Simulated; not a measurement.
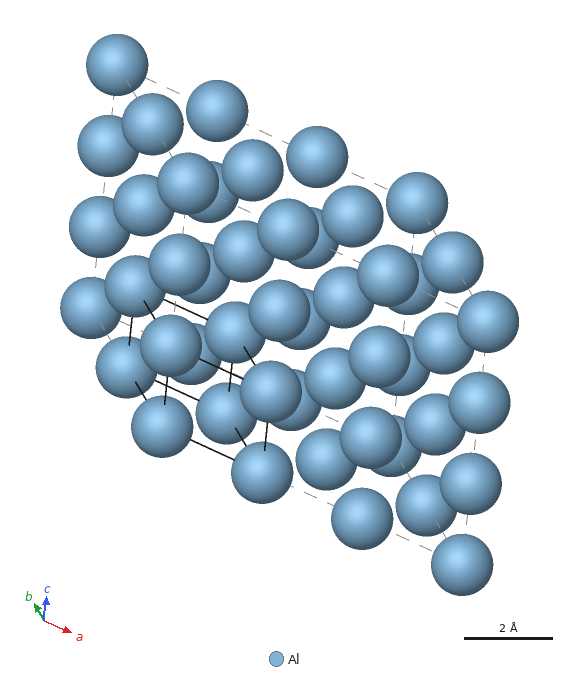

A spheres-only rendering, viewed from a general direction. 3×2×3 cells are drawn; the solid outline is the simulation cell.

The program read this input:
```yaml
crystal:
  lattice:
    - [-1.491763654, 1.4305686629, 1.5789810704]
    - [1.7655803727, -1.382010784, 1.8042399103]
    - [1.5482971536, 1.4385442837, -1.5304231915]
  atoms:
    - { symbol: Al, position: [0.0, 0.0, 0.0] }
basis:
  ecutwfc: 500
kpoints:
  mp_grid: { grid: [14, 14, 14] }
hamiltonian:
  xc: r2scan
scf:
  occupations: { method: gaussian, width: 0.15 }
output:
  forces: true
  stress: true
  eigenvalues: true
```
Run as:
```sh
dft run input.yaml --threads 1 --pin off --max-ram 2560MiB --backend cpu --events-out ev --progress --plain --runs-dir out
```

Calculation details: DFT r2SCAN, scalar-relativistic, plane waves, PAW; a basis cut at 500 eV, k-grid 14×14×14, Gaussian smearing of 0.15 eV, no spin polarisation.

### Predict the gap.

No gap: in this calculation bands cross the Fermi level.

### Under what pressure is the structure?

The computed pressure is 4.8 GPa (compressed: it would expand). The stress isn't hydrostatic: its largest component is 10.7 GPa in size.

Its origin is a structure listed in the Materials Project. The cell was then strained or its atoms displaced on purpose. A calculation with the program used it as input.

At this level of theory the cell isn't at rest (compressed, at 5 GPa), so its distances can differ from those at equilibrium, the more so the softer the solid.

Run time: the r2SCAN single point behind this took 14 s of wall time on one thread of virtual AMD Turin (Zen 5), with a peak memory of 0.56 GiB. The host was shared, so the time is rough. The program was a development build.
